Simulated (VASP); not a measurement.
System: NaTaN₂, space group R-3m (No. 166), 4 atoms in the primitive cell. The cell is scaled at fixed shape and fractional positions. At 11.90 Å³/atom, a = 3.125 Å, c = 16.896 Å (hexagonal axes). Computed with VASP: PBE, VASP PAW PBE potentials, release 64 (Ta_pv, Na_pv, N), no spin polarisation, no spin-orbit coupling, 10×10×10 k mesh, 520 eV cutoff.

At 11.90 Å³/atom the lowest conduction levels at the points plotted lie 1.31 eV (F), 1.76 eV (L), 1.89 eV (Γ) and 1.91 eV (Z) above the valence top at Γ.

Question: How does each level move from 11.19 Å³/atom to 12.62 Å³/atom?

Answer: F falls by 0.12 eV, L falls by 0.25 eV, Γ falls by 0.26 eV and Z falls by 0.27 eV. Straight lines against ln V have slopes of −1.0 eV at F, −2.1 eV at L, −2.1 eV at Γ and −2.2 eV at Z. The lowest is the one at F, over the whole range, so among these points the gap stays indirect.

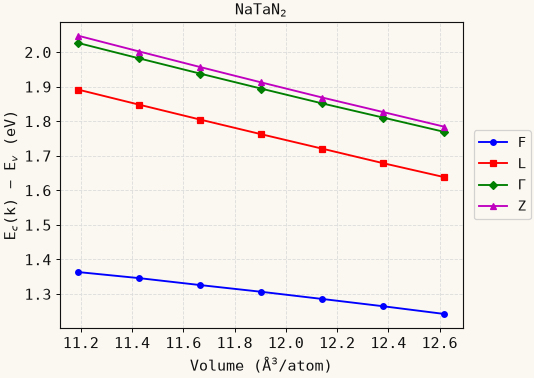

Lowest conduction level at each named k point, counted from the valence-band top at Γ. In reduced coordinates of the cell that was run, F is (0.5, 0.5, 0), L is (0.5, 0, 0) and Z is (0.5, 0.5, 0.5).

| volume | F (eV) | L (eV) | Γ (eV) | Z (eV) | pressure (GPa) |
| --- | --- | --- | --- | --- | --- |
| 11.19 Å³/atom | 1.36 | 1.89 | 2.03 | 2.05 | 18.9 |
| 11.43 Å³/atom | 1.35 | 1.85 | 1.98 | 2.00 | 13.2 |
| 11.67 Å³/atom | 1.33 | 1.80 | 1.94 | 1.96 | 8.1 |
| 11.90 Å³/atom | 1.31 | 1.76 | 1.89 | 1.91 | 3.5 |
| 12.14 Å³/atom | 1.29 | 1.72 | 1.85 | 1.87 | −0.6 |
| 12.38 Å³/atom | 1.26 | 1.68 | 1.81 | 1.83 | −4.3 |
| 12.62 Å³/atom | 1.24 | 1.64 | 1.77 | 1.78 | −7.7 |

Spin-orbit coupling is left out, which matters for Ta. LDA, GGA and most meta-GGA functionals understate gaps. The cell comes from a database of computed structures, and whether it is the stable form of this composition wasn't checked.

Wall times with 4 atoms in the input: PBE single point, 5.4 min; PBE equation of state (6 runs), 5.2 to 6.6 min each. They ran on one MPI rank of Intel Xeon Platinum 8488C (Sapphire Rapids). Launch command: `mpirun -np 1 vasp_std > vasp.out`. The times give a sense of scale, and aren't a controlled comparison. The hosts were shared with other jobs.
